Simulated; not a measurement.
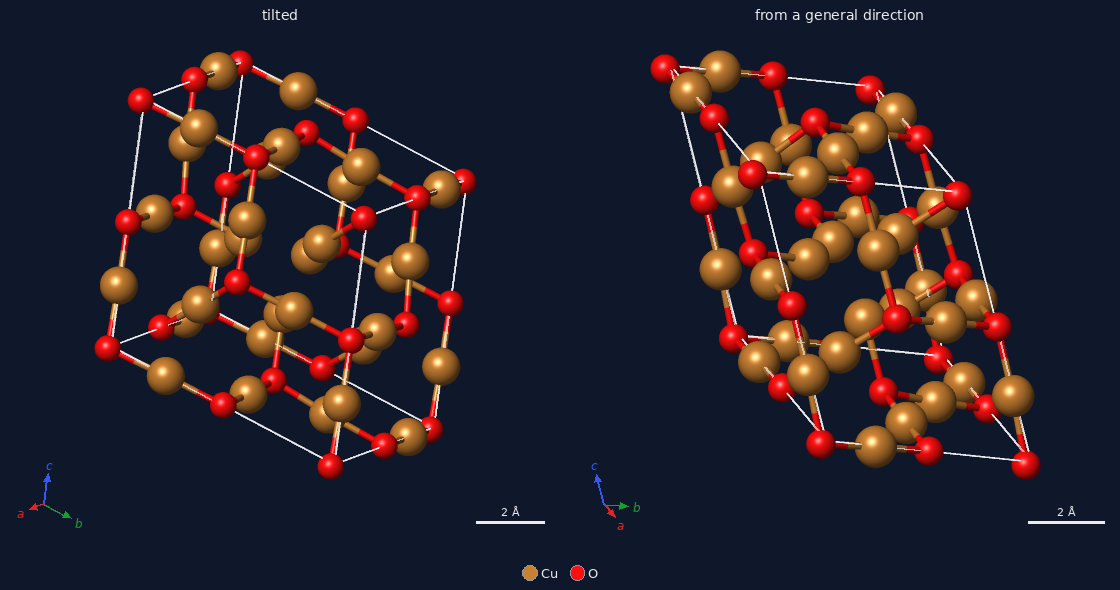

Ball-and-stick drawing of the structure, looking slightly off an axis and from a general direction. The supercell is drawn as a box. The host is Cu2O, in a cell of 24 sites, and the cell carries a charge of +1.

Q: Which defect is modelled here, and what are its neighbours?

A: An oxygen vacancy. Around the empty site lie four Cu at about 1.5 Å.

Method used: DFT PBE, scalar-relativistic, plane waves, PAW. It ran with a kinetic-energy cutoff of 420 eV, Brillouin-zone sampling on a 3×3×3 mesh, Gaussian smearing of 0.02 eV, collinear spins.

Q: Does a spin moment come with the defect?

A: No net moment in this solution.

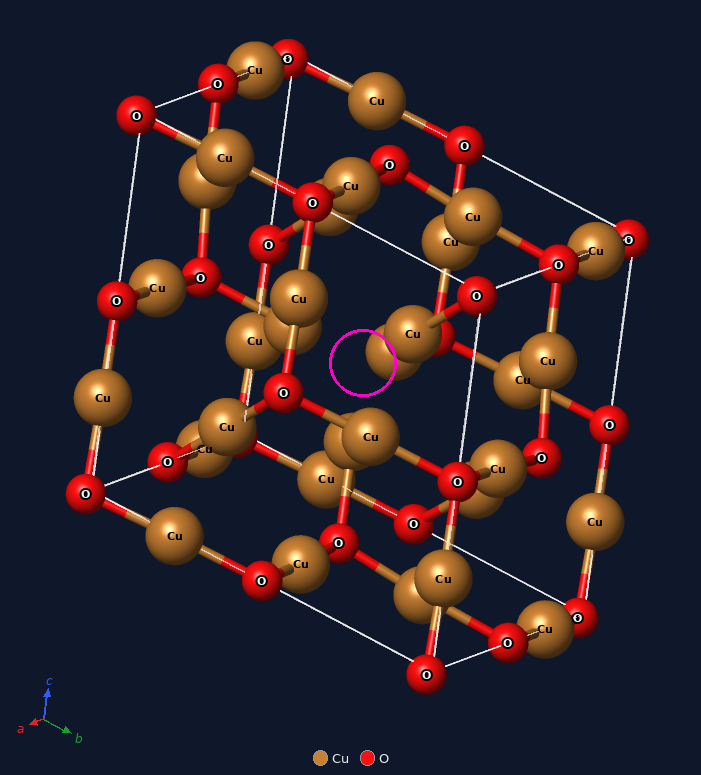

The same cell with a ring at the defect's site.

The atoms were relaxed in the host's cell with DFT PBE, scalar-relativistic, plane waves, PAW.

The PBE relaxation behind this (23 atoms in its input) took 2 min of wall time on 4 threads of Arm Neoverse V1, with a peak memory of 1.7 GiB. The machine was shared, so the time is rough. The program was a development build.
